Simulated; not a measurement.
Take the following structure.

```
La Sb
1.0
     4.69130    0.00000    0.00000
     0.00000    4.69130    0.00000
     0.00000    0.00000   18.33502
La Sb
8 4
Cartesian
  0.0000 2.3457 0.0000
  2.3457 0.0000 0.0000
  0.0000 0.0000 5.8900
  2.3457 2.3457 3.2775
  2.3457 0.0000 9.1675
  0.0000 2.3457 9.1675
  2.3457 2.3457 15.0575
  0.0000 0.0000 12.4450
  0.0000 0.0000 2.5307
  2.3457 2.3457 6.6369
  2.3457 2.3457 11.6982
  0.0000 0.0000 15.8044
```

**Give a crystallographic description of this input.**

The structure is one of La₂Sb. The structure has I4/mmm (No. 139) symmetry and a body-centred tetragonal lattice. The cell comprises 4 formula units: 8 La, 4 Sb. About every Sb there are nine La at 3.36 to 3.45 Å. The bonds build a three-dimensional framework.

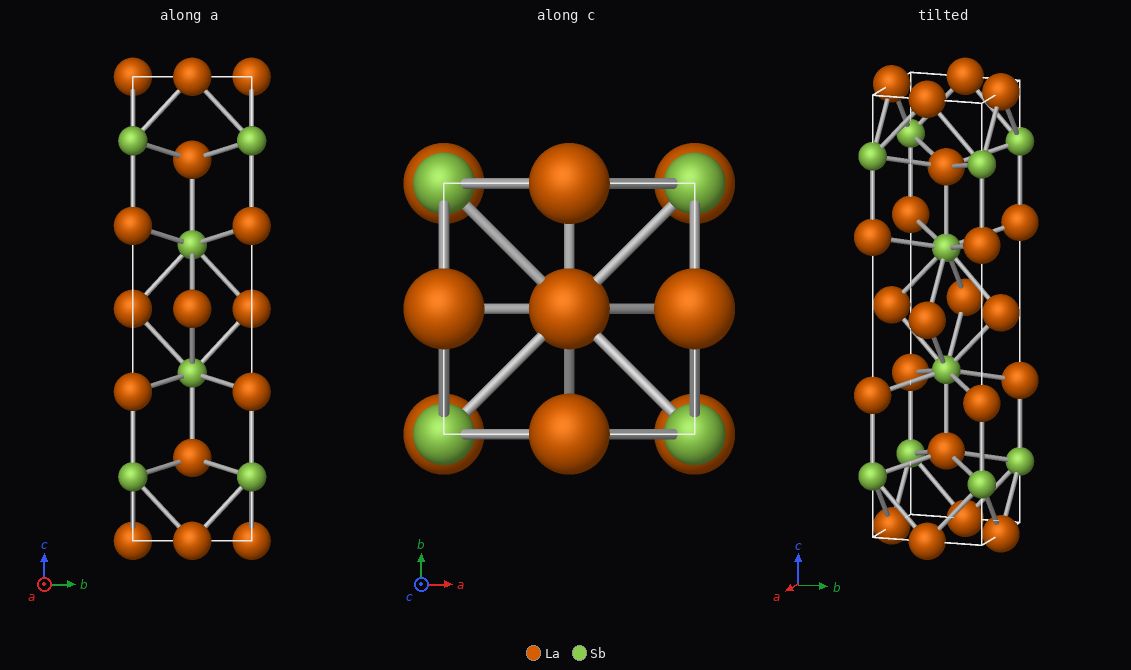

View along the a axis, along the c axis and slightly off an axis, drawn as a ball-and-stick model. The frame is the conventional unit cell; atoms at its boundary are shown with their periodic copies. Colours: lanthanum orange, antimony green.

It goes back to a structure as deposited in the Crystallography Open Database. The cell was then strained or its atoms displaced on purpose. It was set up as input for a calculation with the program.
